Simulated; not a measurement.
# Two runs on SiC

System: SiC (8 atoms in the cell).
Method of the first run: Kohn-Sham DFT of a periodic cell, PBEsol with D4, built-in PAW, no spin polarisation.

The structure derives from a Materials Project entry. Text and figures count atoms from 1; the logs count them from 0 in places.

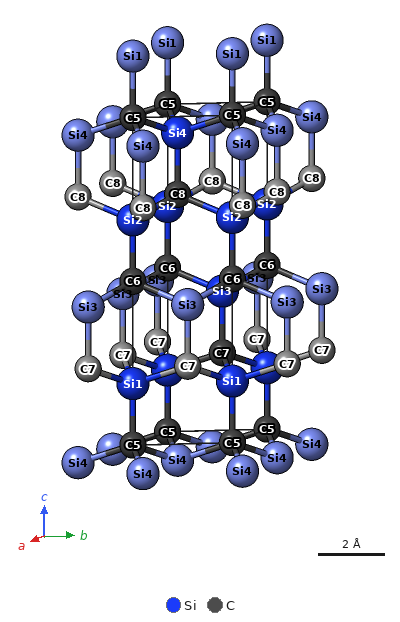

**Figure 1.** The structure (ball-and-stick view of the cell of the calculation, seen slightly off an axis; neighbours outside the cell are drawn fainter; atoms are numbered from 1 in the order of the input). Near neighbours in the crystal (not all of them lie inside the picture): Si has 4 C at 1.89 to 1.91 Å; C has 4 Si at 1.89 to 1.91 Å.

**Input file, the first run**
```yaml
crystal:
  lattice:
    - [3.0960635787, 0.0, 0.0]
    - [-1.5480317893, 2.6812697109, 0.0]
    - [0.0, 0.0, 10.1373414467]
  atoms:
    - { symbol: Si, position: [0.0, 0.0, 0.18789438] }
    - { symbol: Si, position: [0.0, 0.0, 0.68789438] }
    - { symbol: Si, position: [0.3333333333, 0.6666666667, 0.43784198] }
    - { symbol: Si, position: [0.6666666667, 0.3333333333, 0.93784198] }
    - { symbol: C, position: [0.0, 0.0, 0.00046005] }
    - { symbol: C, position: [0.0, 0.0, 0.50046005] }
    - { symbol: C, position: [0.3333333333, 0.6666666667, 0.24980259] }
    - { symbol: C, position: [0.6666666667, 0.3333333333, 0.74980259] }
hamiltonian:
  xc: pbesol
  pseudopotentials: { kind: paw }
  dispersion: d4
kpoints:
  mp_grid: { grid: [10, 10, 3] }
scf:
  occupations: { method: fermi_dirac, width: 0.05 }
output:
  forces: true
  stress: true
  eigenvalues: true
```

Launched with:
```bash
dft run input.yaml --threads 2 --pin off --max-ram 5120MiB --backend cpu --events-out ev --progress --plain --runs-dir out
```

Hardware: 2 threads of Arm Neoverse V1, 24 GiB of memory available, shared host.

**Output, shortened to warnings, some set-up lines, iterations and results (the first run)**
```
Basis set: ecut = 420 eV, 1629 PW (Γ), exchange–correlation on 48×48×144 points (8 copies of the dense FFT grid, shifted against one another)
Symmetry: 12 space group operations
k-points: 28 of 300 (time reversal used)
Initial density: superposition of atomic densities (neutral atoms: chi_scale 0, normalization atom), corrected by the library's trained network
[...]
SCF iter   1: F=—  HF=-3476.309200 eV  |F-HF|=—  |Δ(HF+E_count)|=         —  Δρ=8.75e-3  dr2=7.91e-2  ethr=1.77e-3  ⟨swp⟩=6.4  Hψ=3811  notcnv=0  defer=4
SCF iter   2: F=—  HF=-3476.286967 eV  |F-HF|=—  |Δ(HF+E_count)|=   2.22e-2  Δρ=1.57e-3  dr2=2.05e-3  ethr=2.47e-4  ⟨swp⟩=2.9  Hψ=1430  notcnv=0  defer=68
SCF iter   3: F=—  HF=-3476.286633 eV  |F-HF|=—  |Δ(HF+E_count)|=   3.34e-4  Δρ=5.35e-4  dr2=1.76e-4  ethr=6.39e-6  ⟨swp⟩=2.1  Hψ=1047  notcnv=0  defer=42
SCF iter   4: F=—  HF=-3476.286649 eV  |F-HF|=—  |Δ(HF+E_count)|=   1.64e-5  Δρ=1.03e-4  dr2=1.85e-5  ethr=5.49e-7  ⟨swp⟩=2.9  Hψ=1135  notcnv=0  defer=42
SCF iter   5: F=—  HF=-3476.286540 eV  |F-HF|=—  |Δ(HF+E_count)|=   1.09e-4  Δρ=3.92e-5  dr2=9.71e-7  ethr=5.78e-8  ⟨swp⟩=2.0  Hψ=897  notcnv=0  defer=42
SCF iter   6: F=-3476.286541 eV  HF=-3476.286541 eV  |F-HF|=1.02e-8  |Δ(HF+E_count)|=   3.15e-7  Δρ=8.91e-6  dr2=4.21e-8  ethr=3.13e-10  ⟨swp⟩=9.8  Hψ=3155  notcnv=0
SCF 1 converged in 6 iterations: F = -3476.286541 eV  dr2 = 4.21e-8
SCF converged after 6 iterations
Free energy (F): -3476.286541 eV
Harris-Foulkes:  -3476.286541 eV  (|F-HF|=1.02e-8)
Internal energy: -3476.286541 eV  (E = F + TS)
E sigma→0 (E₀):  -3476.286541 eV
Fermi energy:    10.340660 eV
--- Per-component energies (eV) ---
  E_band       = 106.980280
  E_kinetic    = 537.424901
  E_local      = -420.746998  (includes V_loc(G=0)·N_el)
  E_nonlocal   = 207.012720
  E_hartree    = 127.598152
  E_xc         = -417.274548
  E_vxc        = -435.051690  (∫ρ·V_xc dr)
  E_paw        = -2377.018552  (= ΣΔE_a)
  E_vpaw       = -36.855167  (= ΣTr[D̂ρ^β])
  E_aug_tail   = 0.000050  (compensation charges beyond the density's cutoff)
  E_ewald      = -1132.024242
  E_disp       = -1.468668  (pairwise vdW)
  E_core_change = 0.210645  (= ΣΔE_core)
  E_smearing   = -0.000000  (= −TS)
  E_closure    = 0.000000  (closes the sum)
  Σ components = -3476.286541   (vs F -3476.286541, Δ=0.00e0)
--- Forces (eV/Å), atoms counted from 1 ---
  atom   1  Si    -0.00000000    -0.00000000     0.00145985
  atom   2  Si     0.00000000     0.00000000     0.00145985
  atom   3  Si     0.00000000     0.00000000     0.00269681
  atom   4  Si    -0.00000000     0.00000000     0.00269681
  atom   5  C      0.00000000     0.00000000    -0.00263814
  atom   6  C     -0.00000000    -0.00000000    -0.00263814
  atom   7  C     -0.00000000     0.00000000    -0.00151708
  atom   8  C      0.00000000     0.00000000    -0.00151708
  max |Σ_I F_I| component: 2.86e-6 eV/Å
--- Stress (GPa, compression-positive) ---
       -6.132364      -0.000000       0.000000
       -0.000000      -6.132364       0.000000
        0.000000       0.000000      -6.189809
  P = ⅓ Tr σ = -6.1515 GPa (-61.515 kbar)
```

The input of the second run differs as follows (lines with − go, lines with + come):
```diff
-  xc: pbesol
+  xc: { exchange: rpw86, correlation: pbe }
-  dispersion: d4
+  write_density: true
+  write_potential: true
+  elf: true
+  volumetric_format: npy
```

What does this change do to the results?

The total energies belong to different models, so their difference says nothing on which is more stable or more accurate. The gap on the mesh goes from 2.11 to 2.48 eV. The pressure goes from −6.15 to 3.22 GPa. The functional changes from PBEsol to one typed by its parts (see the changed lines). The number of SCF iterations is the same.

**Output, shortened to warnings, some set-up lines, iterations and results (the second run)**
```
Basis set: ecut = 420 eV, 1629 PW (Γ), exchange–correlation on 48×48×144 points (8 copies of the dense FFT grid, shifted against one another)
Symmetry: 12 space group operations
k-points: 28 of 300 (time reversal used)
Initial density: superposition of atomic densities (neutral atoms: chi_scale 0, normalization atom), corrected by the library's trained network
[...]
SCF iter   1: F=—  HF=-3610.174411 eV  |F-HF|=—  |Δ(HF+E_count)|=         —  Δρ=9.66e-3  dr2=8.41e-2  ethr=1.77e-3  ⟨swp⟩=6.4  Hψ=3789  notcnv=0  defer=2
SCF iter   2: F=—  HF=-3610.148370 eV  |F-HF|=—  |Δ(HF+E_count)|=   2.60e-2  Δρ=2.52e-3  dr2=5.93e-3  ethr=2.63e-4  ⟨swp⟩=2.8  Hψ=1446  notcnv=0  defer=79
SCF iter   3: F=—  HF=-3610.146366 eV  |F-HF|=—  |Δ(HF+E_count)|=   2.00e-3  Δρ=4.37e-4  dr2=1.54e-4  ethr=1.85e-5  ⟨swp⟩=2.2  Hψ=1050  notcnv=0  defer=79
SCF iter   4: F=—  HF=-3610.146354 eV  |F-HF|=—  |Δ(HF+E_count)|=   1.24e-5  Δρ=7.34e-5  dr2=1.38e-6  ethr=4.80e-7  ⟨swp⟩=3.0  Hψ=1187  notcnv=0  defer=79
SCF iter   5: F=—  HF=-3610.147859 eV  |F-HF|=—  |Δ(HF+E_count)|=   1.51e-3  Δρ=3.11e-5  dr2=6.65e-7  ethr=4.32e-9  ⟨swp⟩=3.3  Hψ=1290  notcnv=0  defer=79
SCF iter   6: F=-3610.147859 eV  HF=-3610.147859 eV  |F-HF|=5.99e-9  |Δ(HF+E_count)|=   1.71e-8  Δρ=1.10e-5  dr2=5.66e-8  ethr=3.13e-10  ⟨swp⟩=12.3  Hψ=4992  notcnv=0
SCF 1 converged in 6 iterations: F = -3610.147859 eV  dr2 = 5.66e-8
SCF converged after 6 iterations
Free energy (F): -3610.147859 eV
Harris-Foulkes:  -3610.147859 eV  (|F-HF|=5.99e-9)
Internal energy: -3610.147859 eV  (E = F + TS)
E sigma→0 (E₀):  -3610.147859 eV
Fermi energy:    10.627918 eV
--- Per-component energies (eV) ---
  E_band       = 112.712668
  E_kinetic    = 544.172606
  E_local      = -435.880896  (includes V_loc(G=0)·N_el)
  E_nonlocal   = 212.293394
  E_hartree    = 133.948943
  E_xc         = -425.511629
  E_vxc        = -436.516305  (∫ρ·V_xc dr)
  E_paw        = -2507.198025  (= ΣΔE_a)
  E_vpaw       = -39.252579  (= ΣTr[D̂ρ^β])
  E_aug_tail   = 0.000047  (compensation charges beyond the density's cutoff)
  E_ewald      = -1132.024242
  E_core_change = 0.051943  (= ΣΔE_core)
  E_smearing   = -0.000000  (= −TS)
  E_closure    = 0.000000  (closes the sum)
  Σ components = -3610.147859   (vs F -3610.147859, Δ=0.00e0)
--- Forces (eV/Å), atoms counted from 1 ---
  atom   1  Si    -0.00000000    -0.00000000    -0.01231376
  atom   2  Si     0.00000000     0.00000000    -0.01231376
  atom   3  Si     0.00000000     0.00000000     0.00769019
  atom   4  Si    -0.00000000    -0.00000000     0.00769019
  atom   5  C      0.00000000     0.00000000     0.00347993
  atom   6  C     -0.00000000    -0.00000000     0.00347993
  atom   7  C     -0.00000000     0.00000000     0.00102664
  atom   8  C      0.00000000    -0.00000000     0.00102664
  max |Σ_I F_I| component: 2.34e-4 eV/Å
--- Stress (GPa, compression-positive) ---
        3.201301      -0.000000       0.000000
        0.000000       3.201301       0.000000
        0.000000       0.000000       3.271902
  P = ⅓ Tr σ = 3.2248 GPa (32.248 kbar)
```

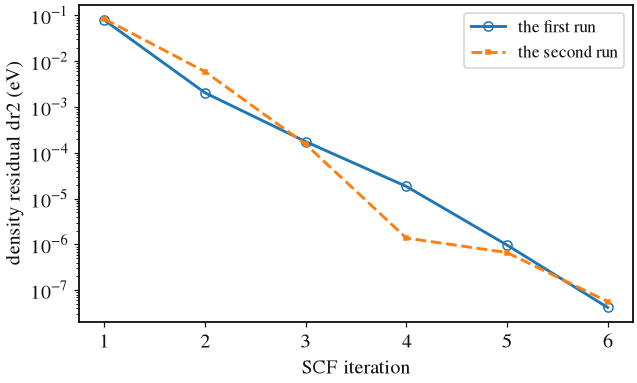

**Figure 2.** Convergence of the two runs: density residual dr2 against the SCF iteration. The first run takes 6 iterations in all, and the second run takes 6.

**The two runs side by side**

```csv
quantity,the first run,the second run
outcome,converged,converged
free energy per atom (eV),−434.5358,−451.2685
gap on the mesh (eV),2.11,2.48
pressure (GPa),−6.15,3.22
largest force (eV/Å),0.003,0.012
SCF iterations,6,6
irreducible k-points,28,28
plane waves at Γ,1629,1629
```

For the first run: The cell is under a tension of 6.2 GPa at this level, so it is not at its volume of zero pressure. For the second run: Points of doubt noted for this run: forces on files of another functional.

Of two timed runs behind this (inputs of 8 atoms), the shorter needed 3 s of wall time and the longer 3.3 s, on 2 threads of Arm Neoverse V1 or Arm Neoverse V2. Of these: PBEsol+D4 single point, 3.3 s. The machines were shared, so the times are rough. The program was a development build.
